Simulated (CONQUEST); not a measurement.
## Energy of TaRu along an even scaling of the cell

System: TaRu (Pm-3m, 2 atoms in the cell).
Method: Kohn-Sham DFT of a periodic cell, PBE, PseudoDojo NC PBE, no spin polarisation (CONQUEST 1.3).

The 7 runs differ only in the geometry, by an even scaling of the cell at fixed fractional positions. The structure derives from an entry of the Crystallography Open Database.

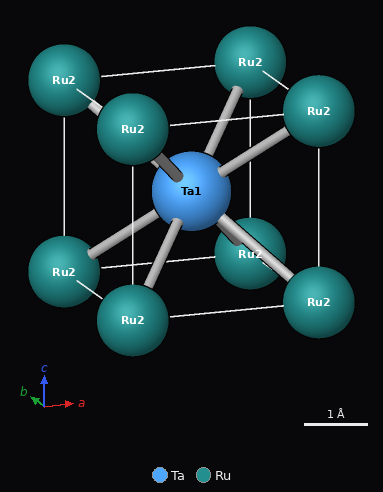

Figure 1. The structure of run 4 (ball-and-stick view of the cell of the calculation, seen slightly off an axis; atoms are numbered from 1 in the order of the input).

## Input of run 4
```
IO.Title TaRu
IO.Coordinates coords.dat
IO.FractionalAtomicCoords T
IO.Iprint 2
IO.Iprint_init 1
General.NumberOfSpecies 2
General.PseudopotentialType hamann
AtomMove.TypeOfRun static
AtomMove.FullStress T
Grid.PointsAlongX 32
Grid.PointsAlongY 32
Grid.PointsAlongZ 32
DM.SolutionMethod diagon
Diag.MPMesh T
Diag.GammaCentred T
Diag.MPMeshX 8
Diag.MPMeshY 8
Diag.MPMeshZ 8
Diag.kT 0.00183747
minE.SCTolerance 1e-6
SC.MaxIters 100
IO.AtomChargeOutput T
%block ChemicalSpeciesLabel
1 180.950 Ta
2 101.070 Ru
%endblock
```

Command:
```bash
OMP_NUM_THREADS=1 Conquest
```

Lattice vectors (Å) and fractional positions of run 4:
```
   3.187000    0.000000    0.000000
   0.000000    3.187000    0.000000
   0.000000    0.000000    3.187000
Ta  0.500000  0.500000  0.500000
Ru  0.000000  0.000000  0.000000
```

Run 2 has the same physical settings and fractional positions; its lattice vectors (Å) are:
```
   3.143927    0.000000    0.000000
   0.000000    3.143927    0.000000
   0.000000    0.000000    3.143927
```

## Results, with one run withheld

```tsv
run	volume per atom (Å³)	free energy per atom, from the lowest run given (meV)	pressure (GPa)
1	15.214	45.77	16.82
2	15.538	?	?
3	15.861	3.11	3.98
4	16.185	0.00	−1.01
5	16.509	6.31	−5.27
6	16.833	22.23	−9.83
7	17.156	45.96	−13.53
```

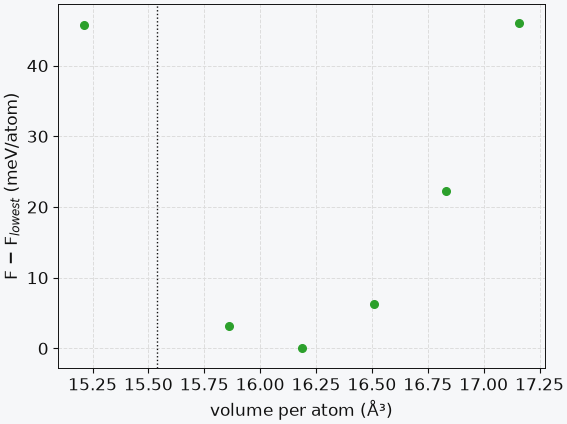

Figure 2. Free energy per atom of the runs given; the dotted line marks run 2.

Estimate the energy of run 2 from the others.

A cubic polynomial in V^(−2/3) (the Birch–Murnaghan form), fitted to the 6 runs given, misses them by at most 0.24 meV per atom. With x = V^(−2/3) − 0.15573 Å⁻², it reads F = 0.61186 − 2175.8 x + 1.1695e+06 x² + 2.9593e+06 x³ (meV per atom). At run 2 it gives 18.06 meV per atom, and the run itself gives 18.23. The slope of the fit gives a pressure −dF/dV of 10.40 GPa there, and the run prints 10.73 GPa. The two needn't agree exactly: the fit is approximate, and the printed stress is taken on a finite basis. The fit has its minimum at 16.128 Å³ per atom, where V d²F/dV² gives 255 GPa: the bulk modulus at this level, since symmetry fixes the shape and the positions.

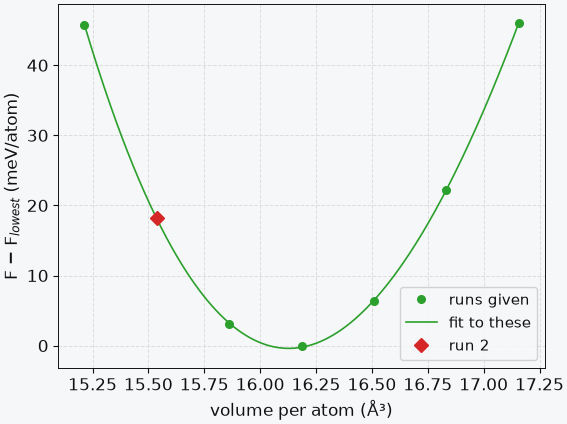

Figure 3. The fit and the withheld run.

## Some lines of the output (run 2)
```
[...]
          DFT Total Energy                 :      -166.121674918027907 Ha
          Free Energy (E-TS)               :      -166.183352205044855 Ha
          DFT Total Energy                 :      -166.177742658295983 Ha
          Free Energy (E-TS)               :      -166.182792352300311 Ha
          DFT Total Energy                 :      -166.181618356710857 Ha
          Free Energy (E-TS)               :      -166.182764440047237 Ha
          DFT Total Energy                 :      -166.181807229355456 Ha
          Free Energy (E-TS)               :      -166.182763976406562 Ha
          DFT Total Energy                 :      -166.181807937048461 Ha
          Free Energy (E-TS)               :      -166.182763974319954 Ha
          DFT Total Energy                 :      -166.181808142556207 Ha
      | Free Energy as E-TS      =      -166.182763974319954 Ha
      |* DFT total energy        =      -166.181808142556207 Ha
    force: Average pressure:     10.73212113 GPa
```

Notes: Spin–orbit coupling is left out, which matters for Ta. With a small basis of atomic orbitals these values can differ much from converged plane-wave results.

Cost: 7 timed runs behind this (PBE equation of state) took 63 to 66 s of wall time each (median 64 s), on one thread of AMD EPYC 9B45 (Zen 5). The hosts were shared with other jobs, which can slow a run.
